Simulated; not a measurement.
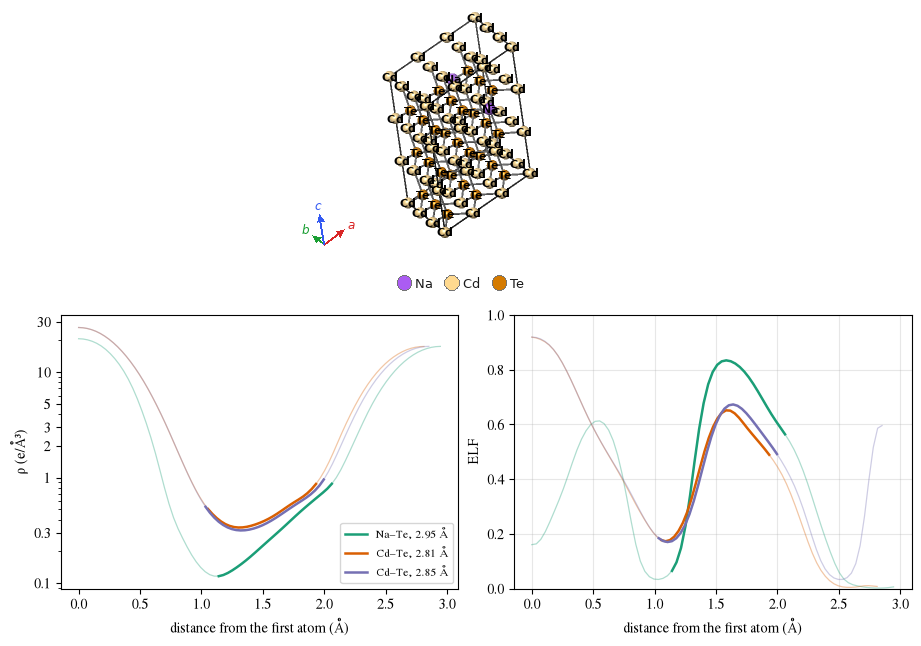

*NaCd26Te27 (cell charge −1, with a compensating background) (cell with a defect). Valence charge density (pseudo) and ELF along straight lines between neighbouring atoms. Thin, pale parts lie inside the atomic spheres. The structure is drawn too.*

Theory: DFT PBE, scalar-relativistic, plane waves, PAW.

In a PAW calculation such maps are meaningful between the atoms, not at the nuclei.

Compare the contacts.

Na–Te (2.95 Å): ρ is about 0.21 e/Å³ halfway; the ELF peaks at about 0.85 in the valence shell of Te, 1.4 Å from its nucleus, and is about 0.80 at the midpoint.
Cd–Te (2.81 Å): ρ at the midpoint is about 0.35 e/Å³; the ELF peaks at about 0.65 in the valence shell of Te, 1.2 Å from its nucleus, and is about 0.50 at the midpoint.
Cd–Te (2.85 Å): ρ is about 0.33 e/Å³ halfway; the ELF is about 0.50 at the midpoint and 0.15 at its lowest between the atoms.

Timing: the PBE relaxation behind this (54 atoms in its input) took 3.1 min (wall time) on 8 threads of AMD EPYC 9R45 (Zen 5), with a peak memory of 15 GiB. The host was shared, so the time is rough. The program was a development build.
